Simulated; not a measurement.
MnSe

The calculation's input:

```
crystal:
  lattice:
    - [0.0, 2.9515242293, 2.9515242293]
    - [2.9515242293, 0.0, 2.9515242293]
    - [2.9515242293, 2.9515242293, 0.0]
  atoms:
    - { symbol: Mn, position: [0.0, 0.0, 0.0], spin: 4.86 }
    - { symbol: Se, position: [0.75, 0.75, 0.75] }
basis:
  ecutwfc: 500
kpoints:
  mp_grid: { grid: [10, 10, 10] }
hamiltonian:
  xc: r2scan
scf:
  occupations: { method: gaussian, width: 0.02 }
output:
  forces: true
  stress: true
  eigenvalues: true
  populations: true
  write_density: true
  write_potential: true
  elf: true
  volumetric_format: npy
magnetization:
  spin_polarized: true
relax:
  adjacent_minimum: "off"
  f_tol: 0.008
  max_steps: 50
  cell: { stress_tol: 0.08, p_target: 1.0 }
```

Launched as:

```sh
dft run input.yaml --threads 1 --pin off --max-ram 2560MiB --backend cpu --events-out ev --progress --plain --runs-dir out
```

Below, planes, directions and counts refer to the conventional cell (a = 5.89 Å, b = 5.89 Å, c = 5.89 Å, α = 90.00°, β = 90.00°, γ = 90.00°).

The fields are those of the run's last geometry, not of the input's.

Space group F-43m; spin-polarised.

Theory: DFT r2SCAN, scalar-relativistic, plane waves, PAW.

**What can the converged valence pseudo-density, electron localisation function and spin density tell about the bonding?**

Mn–Se (2.55 Å): the density is about 0.41 e/Å³ at the midpoint; the ELF is about 0.55 at the midpoint.
The spin density sits on Mn: +4.4 μB (×4) in one cell of 8 atoms, with smaller moments on other sites: Se (up to +0.07 μB): parallel moments, as they must be, since the calculation's own cell holds one magnetic site. The cell of the calculation (2 atoms) carries 5.0 μB of net spin moment.

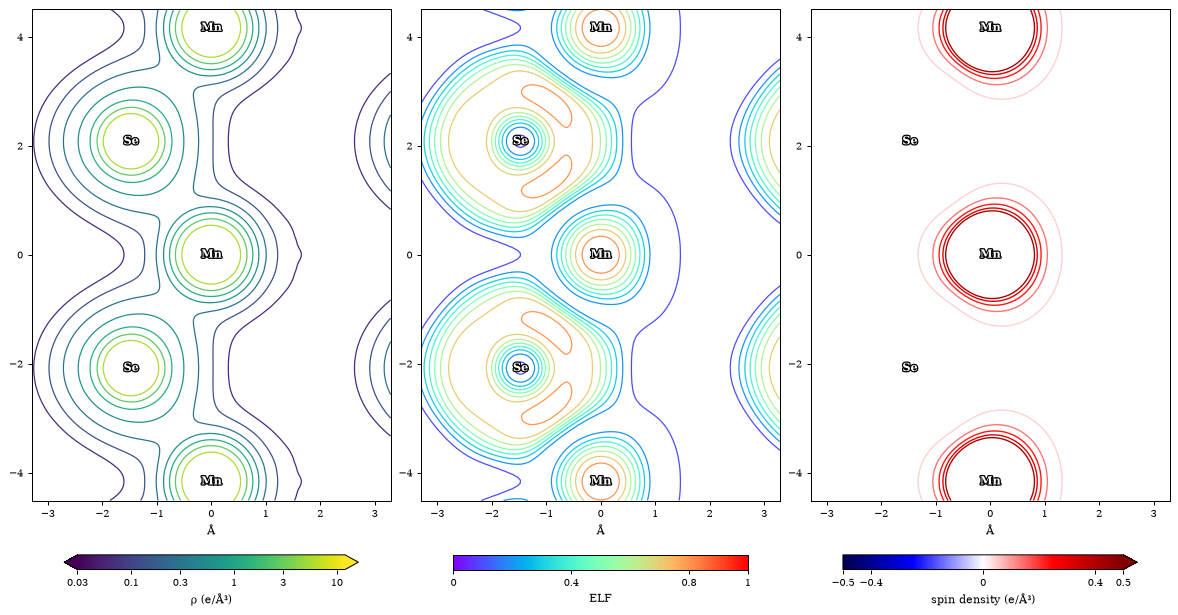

Computed valence pseudo-density, electron localisation function and spin density on the (101) plane of the conventional cell, in this order. 

Core electrons are frozen (PAW), and the valence fields are smoothed inside the atomic spheres.

The run behind this (2 atoms in its input) took 1.7 min (wall time) on one thread of Arm Neoverse V1, with a peak memory of 0.6 GiB. The host was shared, and the program was a development build.
